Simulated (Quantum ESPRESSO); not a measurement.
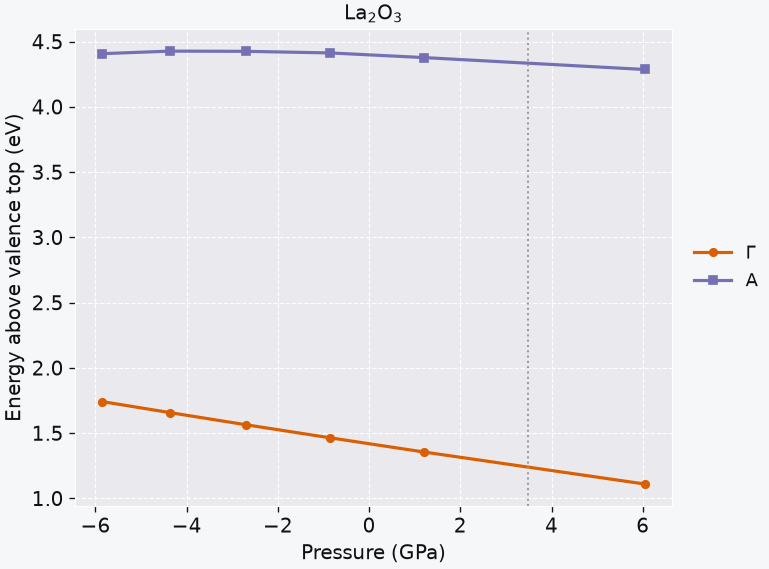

Lowest conduction level at each named k point, counted from the valence-band top at A. One run is left out (dotted line).

System: La2O3, space group P-62m (No. 189), 5 atoms in the cell. The cell is scaled at fixed shape and fractional positions. At 22.45 Å³/atom, a = 6.267 Å, c = 3.300 Å (hexagonal axes). Computed with Quantum ESPRESSO: PBEsol, GBRV 1.5 PBEsol, no spin polarisation, no spin-orbit coupling, 5×5×8 k mesh, 612 eV cutoff.

| pressure | Γ (eV) | A (eV) | volume (Å³/atom) |
| --- | --- | --- | --- |
| −5.8 GPa | 1.74 | 4.41 | 23.79 |
| −4.4 GPa | 1.66 | 4.43 | 23.34 |
| −2.7 GPa | 1.56 | 4.43 | 22.89 |
| −0.9 GPa | 1.46 | 4.41 | 22.45 |
| 1.2 GPa | 1.36 | 4.38 | 22.00 |
| 6.0 GPa | 1.11 | 4.29 | 21.10 |

Question: Fill in the row for 3.5 GPa.

Answer: Fits through the other points give 1.24 eV at Γ (a straight line) and 4.35 eV at A (a parabola). The run itself gives 1.24 and 4.34 eV, within 0.01 eV of the estimates.

Question: What is the pressure coefficient?

Answer: A straight line through the points has a slope of −53 at Γ (meV per GPa). No slope is given for A, where the curve bends too much.

Question: Which of these conduction levels is lowest, and does that change?

Answer: The lowest is the one at Γ, over the whole range, so among these points the gap stays indirect.

Spin-orbit coupling is left out, which matters for La. Semilocal functionals put the empty 4f levels of La too low. LDA, GGA and most meta-GGA functionals understate gaps. The usual form of La2O3 is the A type (P-3m1). The mesh misses K and H, where a smaller gap can lie.

Time and hardware: 7 timed runs behind this (PBEsol single point; inputs of 5 atoms) needed 56 to 70 s of wall time each (median 67 s), on 2 MPI ranks of Intel Xeon Platinum 8375C (Ice Lake). Launch command: `OMP_NUM_THREADS=1 mpirun -n 2 pw.x -nk 2 -in pw.in > pw.out`. The hosts were shared with other jobs. The version of Quantum ESPRESSO was 7.5.
